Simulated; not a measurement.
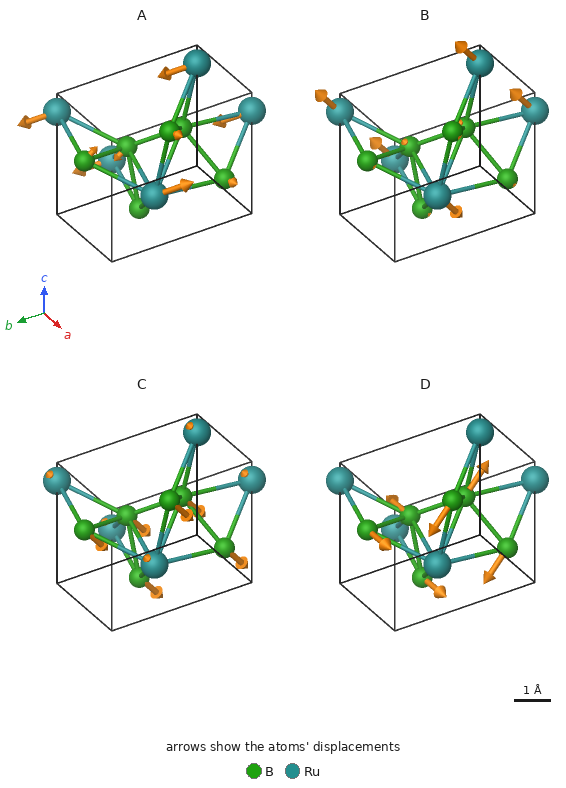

Four optical modes of solid B2Ru at the zone centre, in no order. The orange arrows are the displacements of the atoms (eigenvector over the root of the mass), of arbitrary overall length and sign. A ball-and-stick model of the cell of the calculation, seen from a free direction.

These are results of DFT PBE, scalar-relativistic, plane waves, PAW, not measurements. Settings: plane-wave cutoff 420 eV; k-point mesh 14 × 8 × 10; occupations fermi dirac; smearing width 0.15 eV; no spin polarisation.

The frequencies depend somewhat on the k-mesh and the smearing.

**Order them from the lowest to the highest frequency (imaginary ones first).**

B (137 cm⁻¹), A (201 cm⁻¹), C (424 cm⁻¹), D (685 cm⁻¹). B, B₂g: All motion is along a; atoms of one kind move against one another, with no net shift of any sublattice; the kinetic energy is shared as Ru 99 %, B 1 %. A, B₃g: Atoms of one kind move against one another, with no net shift of any sublattice; the kinetic energy is shared as Ru 98 %, B 2 %. C, B₃u: The B sublattice moves against the Ru sublattice, along a; the kinetic energy is shared as B 82 %, Ru 18 %. D, A_g: The Ru atoms hardly move; atoms of one kind move against one another, with no net shift of their sublattice; the kinetic energy is shared as B 99 %, Ru 1 %. The crystal is metallic in this run.

Cost: the PBE phonon run behind this took 12 min (wall time) on one thread of Intel Xeon at 2.5 GHz (Skylake/Cascade Lake), with a peak memory of 1.7 GiB. Command: `dft run input.yaml --threads 1 --pin off --max-ram 2560MiB --backend cpu --events-out ev --progress --plain --runs-dir out`. The host was shared, so the time is rough. The program was a development build.
